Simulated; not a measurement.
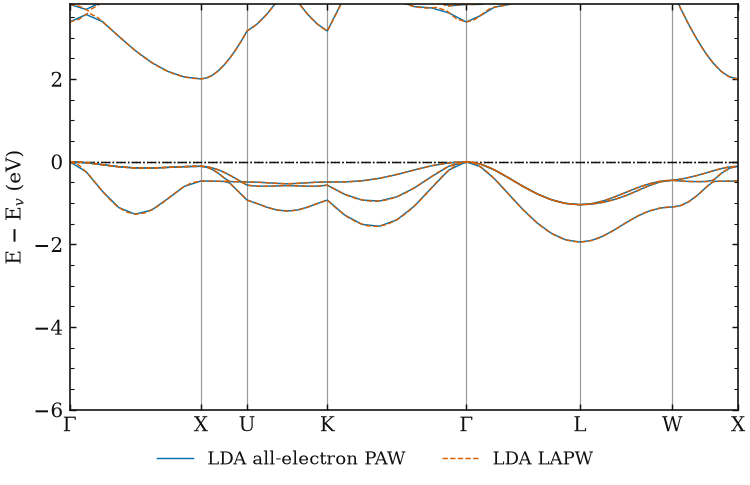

Band structures of BaS, space group Fm-3m (No. 225), 2 atoms in the cell, by two methods on the same cell. Each is counted from its own valence-band top.

> What changes from one method to the other?

The gap hardly changes: LDA all-electron PAW gives a gap of 2.01 eV along the path and LDA LAPW gives a gap of 2.01 eV along the path.

Settings. LDA all-electron PAW: DFT, LDA, all-electron PAW with datasets made for the crystal, scalar-relativistic, no spin polarisation, 7×7×7 k mesh, 260 eV cutoff, Fermi-Dirac smearing of 0.01 eV. LDA LAPW: DFT, LDA, all-electron LAPW, scalar-relativistic, no spin polarisation, 7×7×7 k mesh, Fermi-Dirac smearing of 0.01 eV.

Of two timed runs behind this (inputs of 2 atoms), the shorter needed 4.9 s of wall time and the longer 5.2 s, on one thread of AMD EPYC 9R45 (Zen 5). The hosts were shared, and the program was a development build.
